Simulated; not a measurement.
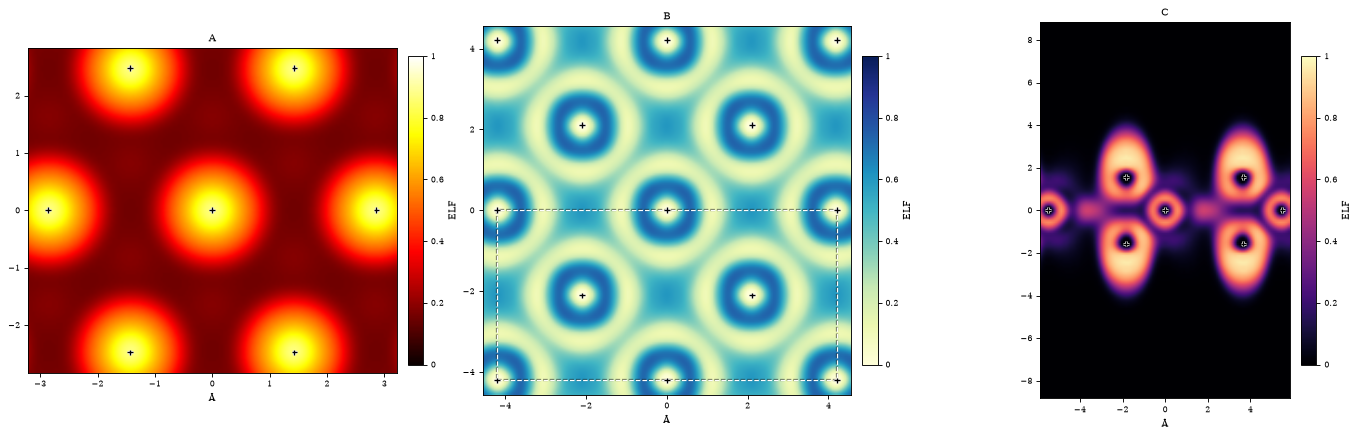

The electron localisation function of 3 systems, each on a plane through atoms (crosses mark nuclei in the plane).

Theory: DFT r2SCAN, scalar-relativistic, plane waves, PAW.

System 1: Ag, the (111) plane of the conventional cell. Space group Fm-3m; a cell that goes back to a database of computed crystals (as listed there, or changed since), not necessarily the ambient phase; computed pressure about 5 GPa in this cell; computed without spin polarisation.

System 2: Ta, the (11̄0) plane of the calculation cell. Space group Fm-3m.

```cif
data_structure
_symmetry_space_group_name_H-M 'P 1'
_symmetry_Int_Tables_number 1
_cell_length_a 2.9754
_cell_length_b 2.9754
_cell_length_c 8.4157
_cell_angle_alpha 90.000
_cell_angle_beta 90.000
_cell_angle_gamma 90.000
_cell_volume 74.50
loop_
_atom_site_label
_atom_site_type_symbol
_atom_site_fract_x
_atom_site_fract_y
_atom_site_fract_z
_atom_site_occupancy
Ta1 Ta 0.00000 0.00000 0.00000 1
Ta2 Ta 0.50000 0.50000 0.25000 1
Ta3 Ta 0.00000 0.00000 0.50000 1
Ta4 Ta 0.50000 0.50000 0.75000 1
```

System 3: WS2, the (100) plane of the conventional cell. Space group C2; a cell that goes back to a database of computed crystals (as listed there, or changed since), not necessarily the ambient phase.

Which map belongs to which system?

Panel A is system 1, Ag: the plane holds Ag. Ag–Ag (2.86 Å): the ELF is about 0.15 at the midpoint: no shared electron pair shows on this line. Panel B is system 2, Ta: the plane holds Ta. Ta–Ta (2.98 Å): the ELF is about 0.30 at the midpoint. Panel C is system 3, WS2: the plane holds W and S. W–S (2.41 Å): the ELF peaks at about 0.85 in the valence shell of S, 0.8 Å from its nucleus, and is about 0.50 at the midpoint.

Time and hardware: 3 timed runs behind this took 47 s to 6.7 min of wall time each, on 1 to 2 threads of Intel Xeon at 2.5 GHz (Skylake/Cascade Lake). Of these: r2SCAN single point (4 atoms), 70 s on 2 threads; r2SCAN relaxation (3 atoms), 6.7 min on one thread. Launch command of the longest: `dft run input.yaml --threads 1 --pin off --max-ram 2560MiB --backend cpu --events-out ev --progress --plain --runs-dir out`. The times give a sense of scale, and aren't a controlled comparison. The hosts were shared, and the program was a development build.
